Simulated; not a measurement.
## Ta$_{15}$WO$_{40}$: geometry relaxation (part 1 of 4)

- system: Ta$_{15}$WO$_{40}$ (defect cell, 56 atoms in the cell)
- method: DFT PBE, scalar-relativistic, plane waves, PAW, spin-polarised

The structure derives from a Materials Project entry.

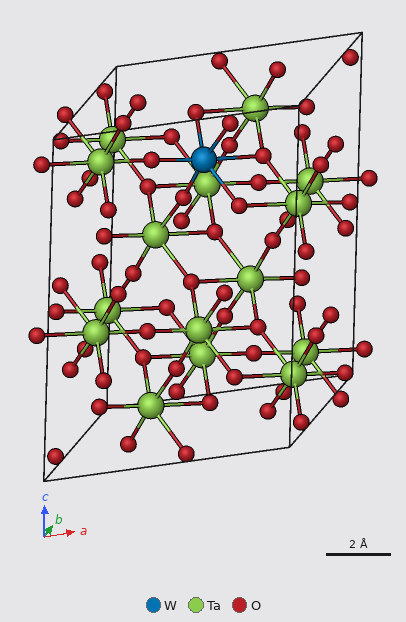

*The starting structure (ball-and-stick view of the cell of the calculation, seen slightly off an axis; bonded neighbours outside the cell are drawn too). An atom can appear more than once, as a periodic image.*

Key numbers:

| quantity | value |
| --- | --- |
| outcome | converged |
| electrons treated | 449 |
| free energy | −182122.7178 eV |
| Fermi energy | 9.389 eV |
| net moment of the cell | 0.00 μB |
| integrated absolute moment | 0.00 μB |
| final volume | 775.03 Å³ |
| largest force (length of the vector) at the end | 0.031 eV/Å |
| hardware | 8 threads of Arm Neoverse N1, 24 GiB of memory available, shared host |
| wall time | 2.7 min (CPU time 20 min) |
| peak memory | 3.5 GiB |

The program warns: starting moments were lost or changed. Spin–orbit coupling is left out, which matters for Ta and W. The k-point mesh may be coarse for a cell of this size, so the results may not be converged.

The input:
```yaml
crystal:
  lattice:
    - [2.022466, -3.862716, 6.528959]
    - [-5.66035, 3.862716, 6.528959]
    - [-7.682816, -7.725432, 1.0e-06]
  atoms:
    - { symbol: W, position: [0.5589304217, 0.2336266538, 0.8358443958], spin: 0.5 }
    - { symbol: Ta, position: [0.05804, 0.733274, 0.837617] }
    - { symbol: Ta, position: [0.30804, 0.483274, 0.587617] }
    - { symbol: Ta, position: [0.80804, 0.983274, 0.587617] }
    - { symbol: Ta, position: [0.05804, 0.733274, 0.337617] }
    - { symbol: Ta, position: [0.55804, 0.233274, 0.337617] }
    - { symbol: Ta, position: [0.80804, 0.983274, 0.087617] }
    - { symbol: Ta, position: [0.30804, 0.483274, 0.087617] }
    - { symbol: Ta, position: [0.19196, 0.016726, 0.912383] }
    - { symbol: Ta, position: [0.69196, 0.516726, 0.912383] }
    - { symbol: Ta, position: [0.94196, 0.266726, 0.662383] }
    - { symbol: Ta, position: [0.44196, 0.766726, 0.662383] }
    - { symbol: Ta, position: [0.69196, 0.516726, 0.412383] }
    - { symbol: Ta, position: [0.19196, 0.016726, 0.412383] }
    - { symbol: Ta, position: [0.44196, 0.766726, 0.162383] }
    - { symbol: Ta, position: [0.94196, 0.266726, 0.162383] }
    - { symbol: O, position: [0.4488192186, 0.3576724575, 0.7091258252], spin: 0.5 }
    - { symbol: O, position: [0.939696, 0.858634, 0.709469] }
    - { symbol: O, position: [0.189696, 0.608634, 0.459469] }
    - { symbol: O, position: [0.689696, 0.108634, 0.459469] }
    - { symbol: O, position: [0.939696, 0.858634, 0.209469] }
    - { symbol: O, position: [0.439696, 0.358634, 0.209469] }
    - { symbol: O, position: [0.6945367394, 0.1038962286, 0.9562545741], spin: 0.5 }
    - { symbol: O, position: [0.189696, 0.608634, 0.959469] }
    - { symbol: O, position: [0.060304, 0.141366, 0.790531] }
    - { symbol: O, position: [0.560304, 0.641366, 0.790531] }
    - { symbol: O, position: [0.810304, 0.391366, 0.540531] }
    - { symbol: O, position: [0.310304, 0.891366, 0.540531] }
    - { symbol: O, position: [0.560304, 0.641366, 0.290531] }
    - { symbol: O, position: [0.060304, 0.141366, 0.290531] }
    - { symbol: O, position: [0.310304, 0.891366, 0.040531] }
    - { symbol: O, position: [0.810304, 0.391366, 0.040531] }
    - { symbol: O, position: [0.4822375227, 0.3884295858, 0.9491549921], spin: 0.5 }
    - { symbol: O, position: [0.982751, 0.887871, 0.95256] }
    - { symbol: O, position: [0.232751, 0.637871, 0.70256] }
    - { symbol: O, position: [0.7314697067, 0.1405122421, 0.7037989929], spin: 0.5 }
    - { symbol: O, position: [0.982751, 0.887871, 0.45256] }
    - { symbol: O, position: [0.482751, 0.387871, 0.45256] }
    - { symbol: O, position: [0.732751, 0.137871, 0.20256] }
    - { symbol: O, position: [0.232751, 0.637871, 0.20256] }
    - { symbol: O, position: [0.267249, 0.862129, 0.79744] }
    - { symbol: O, position: [0.7701463676, 0.3588494229, 0.7992999058] }
    - { symbol: O, position: [0.017249, 0.112129, 0.54744] }
    - { symbol: O, position: [0.517249, 0.612129, 0.54744] }
    - { symbol: O, position: [0.767249, 0.362129, 0.29744] }
    - { symbol: O, position: [0.267249, 0.862129, 0.29744] }
    - { symbol: O, position: [0.517249, 0.612129, 0.04744] }
    - { symbol: O, position: [0.017249, 0.112129, 0.04744] }
    - { symbol: O, position: [0.3711779094, 0.1304738064, 0.8759027621], spin: 0.5 }
    - { symbol: O, position: [0.875, 0.625, 0.875] }
    - { symbol: O, position: [0.125, 0.375, 0.625] }
    - { symbol: O, position: [0.625, 0.875, 0.625] }
    - { symbol: O, position: [0.875, 0.625, 0.375] }
    - { symbol: O, position: [0.375, 0.125, 0.375] }
    - { symbol: O, position: [0.625, 0.875, 0.125] }
    - { symbol: O, position: [0.125, 0.375, 0.125] }
magnetization:
  spin_polarized: true
basis:
  ecutwfc: 420
  fft_grid_basis: typed
kpoints:
  mp_grid: { grid: [2, 1, 1] }
hamiltonian:
  xc: pbe
  pseudopotentials: { kind: paw }
scf:
  occupations: { method: gaussian, width: 0.05 }
output:
  forces: true
  stress: false
  eigenvalues: false
  bader: false
  write_density: false
  volumetric_format: npy
  populations: true
relax:
  adjacent_minimum: "off"
  max_steps: 30
  f_tol: 0.05
```

Launch command:
```bash
dft run input.yaml --threads 8 --pin off --max-ram 16384MiB --backend cpu --events-out ev --progress --plain --runs-dir out
```

Log:
```
settings of this run that can trade accuracy for cost: output.eigenvalues: false. Do not mix this run's numbers with those of runs without the same settings; the input reference describes each key
Engine: dft, aarch64-unknown-linux-gnu
Pseudopotentials: kind: paw
Pseudopotential: W, paw, valence charge 14, recommended cutoff 420 eV (normal), W.paw
Pseudopotential: Ta, paw, valence charge 13, recommended cutoff 420 eV (normal), Ta.paw
Pseudopotential: O, paw, valence charge 6, recommended cutoff 420 eV (normal), O.paw
Functional definition: PBE
  parameter kappa = 0.804
  parameter beta = 0.06672455060314922
  exchange = pbe_x(kappa = kappa, mu = beta*pi^2/3)
  correlation = pbe_c(beta = beta)
Crystal: 56 atoms, lattice volume = 775.028 Å³
Basis set: ecut = 420 eV, 15167 PW (Γ), exchange–correlation on 108×128×150 points (8 copies of the dense FFT grid, shifted against one another)
Bands: 282, of which v1, the nominal top of the filled ones, is band 225 counted from 1 (224 counted from 0)
Symmetry: 1 space group operations
Space group: P1 (ITA 1), of the structure as read, at distance tolerance 9.2e-5 Å
Magnetic group: BNS 1.1 (UNI 1), of the structure as read, at distance tolerance 9.2e-5 Å
k-points: 2
Non-local potential: W, projectors of the file, l = 0: 3, l = 1: 2, l = 2: 2, l = 3: 1
Non-local potential: Ta, projectors of the file, l = 0: 3, l = 1: 2, l = 2: 2, l = 3: 1
Non-local potential: O, projectors of the file, l = 0: 2, l = 1: 2, l = 2: 1
PAW form: soft (Blöchl's): semilocal exchange-correlation on the pseudo side does not see the compensation charge
PAW one-centre angular grid: W, 590 points (default); XC on 64 Gauss nodes
PAW one-centre angular grid: Ta, 590 points (default); XC on 64 Gauss nodes
PAW one-centre angular grid: O, 110 points (default); XC on 64 Gauss nodes
Initial density: superposition of atomic densities (chi_scale 0.1, normalization cell, long waves kept (reshape's long-wave potential 0.41 eV rms))
Starting moments: Σ|m| = 3 μB on 6 of 56 sites
Initial wavefunctions: pseudopotential atomic-orbital guess
Functional: x = pbe(κ = 0.804, μ = 0.2195149727645171), c = pbe(β = 0.06672455060314922)
SCF iter   1: F=—  HF=-182126.919551 eV  |F-HF|=—  |Δ(HF+E_count)|=         —  Δρ=4.30e-2 (↑4.30e-2 ↓3.95e-2)  dr2=8.66e1  dr2_m=6.80e-1  M=0.002 μB ∫|m|=1.308 μB  β_m=0.30  ethr=3.10e-3  ⟨swp⟩=6.0  Hψ=4176  notcnv=0  defer=95
Mixer restart at iter 1: flushing history
preconditioner: auto → Resta (q_TF=auto, 2.491 Å⁻¹)  ε∞=5.1  [insulator: Δε(μ)=0.204 eV  Ē_g=11.813 eV  σ=0.050 eV  W_gap=1.00  n_scr=206 (ndim 8)  ℏωp=23.9 eV  f_vac=0.087  D(μ)=0.18/eV (n_scr^D=0)  ε∞_Penn≈5.1]
spin=Collinear: Resta preconditioning applied to the charge; magnetization (m = ρ↑ − ρ↓) channel mixes plain (no charge-response kernel on spin).
SCF iter   2: F=—  HF=-182117.137085 eV  |F-HF|=—  |Δ(HF+E_count)|=    9.78e0  Δρ=2.36e-2 (↑2.36e-2 ↓2.36e-2)  dr2=2.28e1  dr2_m=4.34e-1  M=0.001 μB ∫|m|=0.732 μB  β_m=0.44  ethr=3.10e-3  ⟨swp⟩=2.0  Hψ=1819  notcnv=0  defer=192
SCF iter   3: F=—  HF=-182120.120894 eV  |F-HF|=—  |Δ(HF+E_count)|=    2.98e0  Δρ=1.24e-2 (↑1.06e-2 ↓1.24e-2)  dr2=3.18e0  dr2_m=1.13e-1  M=0.020 μB ∫|m|=0.306 μB  β_m=0.61  ethr=3.10e-3  ⟨swp⟩=3.0  Hψ=1841  notcnv=0  defer=196
SCF iter   4: F=—  HF=-182122.338514 eV  |F-HF|=—  |Δ(HF+E_count)|=    2.22e0  Δρ=3.76e-3 (↑3.76e-3 ↓3.57e-3)  dr2=6.62e-1  dr2_m=3.41e-3  M=0.126 μB ∫|m|=0.148 μB  β_m=0.74  ethr=7.07e-4  ⟨swp⟩=2.0  Hψ=1804  notcnv=0  defer=196
SCF iter   5: F=—  HF=-182122.371727 eV  |F-HF|=—  |Δ(HF+E_count)|=   3.32e-2  Δρ=2.26e-3 (↑2.21e-3 ↓2.26e-3)  dr2=1.85e-1  dr2_m=4.99e-4  M=0.099 μB ∫|m|=0.115 μB  β_m=0.68  ethr=1.47e-4  ⟨swp⟩=3.5  Hψ=2213  notcnv=0  defer=189
SCF iter   6: F=—  HF=-182122.379626 eV  |F-HF|=—  |Δ(HF+E_count)|=         —  Δρ=9.20e-4 (↑8.17e-4 ↓9.20e-4)  dr2=3.56e-2  dr2_m=2.88e-4  M=0.156 μB ∫|m|=0.169 μB  β_m=0.68  ethr=4.12e-5  ⟨swp⟩=2.0  Hψ=1755  notcnv=0  defer=189
SCF iter   7: F=—  HF=-182122.399841 eV  |F-HF|=—  |Δ(HF+E_count)|=   2.02e-2  Δρ=6.11e-4 (↑6.11e-4 ↓5.93e-4)  dr2=9.31e-3  dr2_m=9.88e-4  M=0.235 μB ∫|m|=0.253 μB  β_m=0.81  ethr=7.93e-6  ⟨swp⟩=2.0  Hψ=2045  notcnv=0  defer=189
SCF iter   8: F=—  HF=-182122.412528 eV  |F-HF|=—  |Δ(HF+E_count)|=   1.27e-2  Δρ=4.32e-4 (↑4.32e-4 ↓4.26e-4)  dr2=4.96e-3  dr2_m=2.78e-4  M=0.278 μB ∫|m|=0.310 μB  β_m=0.83  ethr=2.07e-6  ⟨swp⟩=2.0  Hψ=1995  notcnv=0  defer=189
SCF iter   9: F=—  HF=-182122.415619 eV  |F-HF|=—  |Δ(HF+E_count)|=   3.09e-3  Δρ=3.75e-4 (↑3.75e-4 ↓2.75e-4)  dr2=1.79e-3  dr2_m=4.04e-4  M=0.366 μB ∫|m|=0.413 μB  β_m=0.91  ethr=1.10e-6  ⟨swp⟩=2.0  Hψ=2027  notcnv=0  defer=189
SCF iter  10: F=—  HF=-182122.416347 eV  |F-HF|=—  |Δ(HF+E_count)|=   7.29e-4  Δρ=2.71e-4 (↑2.71e-4 ↓2.41e-4)  dr2=1.36e-3  dr2_m=1.53e-4  M=0.411 μB ∫|m|=0.473 μB  β_m=0.83  ethr=3.98e-7  ⟨swp⟩=2.2  Hψ=2030  notcnv=0  defer=189
SCF iter  11: F=—  HF=-182122.416219 eV  |F-HF|=—  |Δ(HF+E_count)|=   1.29e-4  Δρ=1.02e-4 (↑9.67e-5 ↓1.02e-4)  dr2=1.93e-4  dr2_m=1.96e-5  M=0.428 μB ∫|m|=0.501 μB  β_m=0.85  ethr=3.04e-7  ⟨swp⟩=2.0  Hψ=2027  notcnv=0  defer=189
SCF iter  12: F=—  HF=-182122.416219 eV  |F-HF|=—  |Δ(HF+E_count)|=   8.18e-7  Δρ=6.36e-5 (↑6.36e-5 ↓5.16e-5)  dr2=7.40e-5  dr2_m=7.62e-6  M=0.440 μB ∫|m|=0.518 μB  β_m=0.83  ethr=4.30e-8  ⟨swp⟩=2.0  Hψ=2029  notcnv=0  defer=189
SCF iter  13: F=—  HF=-182122.416218 eV  |F-HF|=—  |Δ(HF+E_count)|=   1.39e-6  Δρ=3.21e-5 (↑3.21e-5 ↓2.75e-5)  dr2=1.86e-5  dr2_m=2.17e-6  M=0.445 μB ∫|m|=0.526 μB  β_m=0.76  ethr=1.65e-8  ⟨swp⟩=2.0  Hψ=2027  notcnv=0  defer=189
SCF iter  14: F=-182122.416216 eV  HF=-182122.416220 eV  |F-HF|=3.44e-6  |Δ(HF+E_count)|=   1.70e-6  Δρ=1.60e-5 (↑1.60e-5 ↓1.04e-5)  dr2=5.47e-6  dr2_m=2.19e-7  M=0.448 μB ∫|m|=0.532 μB  ethr=4.13e-9  ⟨swp⟩=1.5  Hψ=3188  notcnv=0
SCF 1 converged in 14 iterations: F = -182122.416216 eV  dr2 = 5.47e-6
  greatest PAW one-centre occupation: 1.000 electrons in one spin orbital (limit 2), on the W atom at site 0 (counted from 0), in its partial waves of l = 0
relax step   1: F+E_penalty+E_count = -182122.41621623 eV  Δ(F+E_penalty+E_count) = +0.000e0 eV  max|allowed force component| = 2.114e0 eV/Å  Δτ_max = 0.0000 Å  (14 SCF iters, dr2 threshold 6.25e-5 eV, accepted)
Initial density: handed on by an earlier stage of this run
Starting moments: Σ|m| = 3 μB on 6 of 56 sites; this step starts from the density that it was given
Initial wavefunctions: those handed on with the density
iter 1 solved again at ethr=1.44e-5 eV; its pass at ethr=3.10e-3 eV (dr2=6.44e-2 eV) is discarded
SCF iter   1: F=—  HF=-182122.646326 eV  |F-HF|=—  |Δ(HF+E_count)|=         —  Δρ=2.82e-3 (↑2.82e-3 ↓2.40e-3)  dr2=6.62e-2  dr2_m=2.85e-2  M=0.021 μB ∫|m|=0.172 μB  β_m=0.65  ethr=1.44e-5  ⟨swp⟩=2.0  Hψ=3333  notcnv=0  defer=189
preconditioner: auto → Resta (q_TF=auto, 2.491 Å⁻¹)  ε∞=5.3  [insulator: Δε(μ)=0.144 eV  Ē_g=11.476 eV  σ=0.050 eV  W_gap=0.96  n_scr=206 (ndim 8)  ℏωp=23.9 eV  f_vac=0.159  D(μ)=1.61/eV (n_scr^D=2)  ε∞_Penn≈5.3]
spin=Collinear: Resta preconditioning applied to the charge; magnetization (m = ρ↑ − ρ↓) channel mixes plain (no charge-response kernel on spin).
SCF iter   2: F=—  HF=-182122.647894 eV  |F-HF|=—  |Δ(HF+E_count)|=   1.57e-3  Δρ=1.24e-3 (↑1.24e-3 ↓1.02e-3)  dr2=1.14e-2  dr2_m=5.32e-3  M=0.016 μB ∫|m|=0.098 μB  β_m=0.65  ethr=1.44e-5  ⟨swp⟩=2.0  Hψ=2053  notcnv=0  defer=189
SCF iter   3: F=—  HF=-182122.649674 eV  |F-HF|=—  |Δ(HF+E_count)|=   1.78e-3  Δρ=3.99e-4 (↑3.77e-4 ↓3.99e-4)  dr2=2.98e-3  dr2_m=2.45e-4  M=0.006 μB ∫|m|=0.036 μB  β_m=0.62  ethr=2.54e-6  ⟨swp⟩=2.0  Hψ=2029  notcnv=0  defer=189
SCF iter   4: F=—  HF=-182122.649622 eV  |F-HF|=—  |Δ(HF+E_count)|=   5.15e-5  Δρ=1.41e-4 (↑1.27e-4 ↓1.41e-4)  dr2=4.43e-4  dr2_m=4.02e-5  M=0.003 μB ∫|m|=0.020 μB  β_m=0.70  ethr=6.63e-7  ⟨swp⟩=2.0  Hψ=1873  notcnv=0  defer=189
SCF iter   5: F=—  HF=-182122.649840 eV  |F-HF|=—  |Δ(HF+E_count)|=   2.18e-4  Δρ=6.82e-5 (↑4.69e-5 ↓6.82e-5)  dr2=1.24e-4  dr2_m=6.54e-6  M=0.001 μB ∫|m|=0.008 μB  β_m=0.85  ethr=9.86e-8  ⟨swp⟩=2.0  Hψ=2030  notcnv=0  defer=189
SCF iter   6: F=—  HF=-182122.649869 eV  |F-HF|=—  |Δ(HF+E_count)|=   2.97e-5  Δρ=4.27e-5 (↑4.26e-5 ↓4.27e-5)  dr2=4.88e-5  dr2_m=1.86e-7  M=0.000 μB ∫|m|=0.002 μB  β_m=0.74  ethr=2.76e-8  ⟨swp⟩=3.0  Hψ=2257  notcnv=0  defer=189
SCF iter   7: F=-182122.649819 eV  HF=-182122.649879 eV  |F-HF|=6.00e-5  |Δ(HF+E_count)|=   9.57e-6  Δρ=3.19e-5 (↑3.19e-5 ↓3.08e-5)  dr2=6.62e-5  dr2_m=3.59e-8  M=0.000 μB ∫|m|=0.001 μB  ethr=1.09e-8  ⟨swp⟩=1.2  Hψ=2909  notcnv=0
WARN: the starting moments were not kept: the SCF closed with an absolute magnetisation of 6.9e-4 μB, where they sum to 3 μB in size (6 sites). That is at most 0.1 of that sum. Measured as dr2_m measures the in/out step, that magnetisation stands 1.8e-8 eV from none, at or under the dr2_threshold of 1.0e-4 eV: it is no larger than a step whose dr2_m would equal this threshold. The system may hold no moment; this SCF shows only that its start led to no more than that. This SCF took its magnetisation from the state that an earlier stage of the run handed on, and the starting moments (crystal.atoms[].spin, magnetization.per_species, magnetization.initial_magnetization, or on a non-collinear deck that types none of these the spinor_matrix: blocks that start its atoms; where the total moment is fixed, keep their sum and leave initial_magnetization as it is) reach it only through that state. Under a hybrid functional, moments that its semilocal warm-up loses can be held through it (magnetization.spin_locking: {lock_spins: true, release_at_the_exchange_loop: true}, refused in a deck that types no crystal.atoms[].spin or magnetization.per_species, and beside md: or magnetic_configurations:, beside output.atomic_orbital_hamiltonian at one k-point under exchange of full range, and beside output.current_voltage). To try another start, change the starting moments or, where the run itself opened from a saved state (the deck's checkpoint.read, a session's seed or a resume), run it without that state.
SCF 2 converged in 7 iterations: F = -182122.649819 eV  dr2 = 6.62e-5
[... from here on the iterations of each SCF are left out, up to the last one ...]
relax step   2: F+E_penalty+E_count = -182122.64981889 eV  Δ(F+E_penalty+E_count) = -2.336e-1 eV  max|allowed force component| = 7.771e-1 eV/Å  Δτ_max = 0.0912 Å  (7 SCF iters, dr2 threshold 1.00e-4 eV, accepted)
preconditioner: auto → Resta (q_TF=auto, 2.491 Å⁻¹)  ε∞=5.3  [insulator: Δε(μ)=0.199 eV  Ē_g=11.483 eV  σ=0.050 eV  W_gap=1.00  n_scr=206 (ndim 8)  ℏωp=23.9 eV  f_vac=0.159  D(μ)=0.42/eV (n_scr^D=0)  ε∞_Penn≈5.3]
spin=Collinear: Resta preconditioning applied to the charge; magnetization (m = ρ↑ − ρ↓) channel mixes plain (no charge-response kernel on spin).
the starting moments were not kept: the SCF closed with an absolute magnetisation of 1.7e-4 μB, where they sum to 3 μB in size (6 sites). That is at most 0.1 of that sum. Measured as dr2_m measures the in/out step, that magnetisation stands 1.9e-9 eV from none, at or under the dr2_threshold of 3.8e-5 eV: it is no larger than a step whose dr2_m would equal this threshold.
SCF 3 converged in 5 iterations: F = -182122.690679 eV  dr2 = 3.00e-5
relax step   3: F+E_penalty+E_count = -182122.69067874 eV  Δ(F+E_penalty+E_count) = -4.086e-2 eV  max|allowed force component| = 2.974e-1 eV/Å  Δτ_max = 0.0380 Å  (5 SCF iters, dr2 threshold 3.77e-5 eV, accepted)
preconditioner: auto → Resta (q_TF=auto, 2.491 Å⁻¹)  ε∞=5.3  [insulator: Δε(μ)=0.201 eV  Ē_g=11.480 eV  σ=0.050 eV  W_gap=1.00  n_scr=206 (ndim 8)  ℏωp=23.9 eV  f_vac=0.159  D(μ)=0.40/eV (n_scr^D=0)  ε∞_Penn≈5.3]
spin=Collinear: Resta preconditioning applied to the charge; magnetization (m = ρ↑ − ρ↓) channel mixes plain (no charge-response kernel on spin).
the starting moments were not kept: the SCF closed with an absolute magnetisation of 2.6e-5 μB, where they sum to 3 μB in size (6 sites). That is at most 0.1 of that sum. Measured as dr2_m measures the in/out step, that magnetisation stands 5.9e-11 eV from none, at or under the dr2_threshold of 1.2e-5 eV: it is no larger than a step whose dr2_m would equal this threshold.
SCF 4 converged in 6 iterations: F = -182122.702429 eV  dr2 = 2.49e-6
```
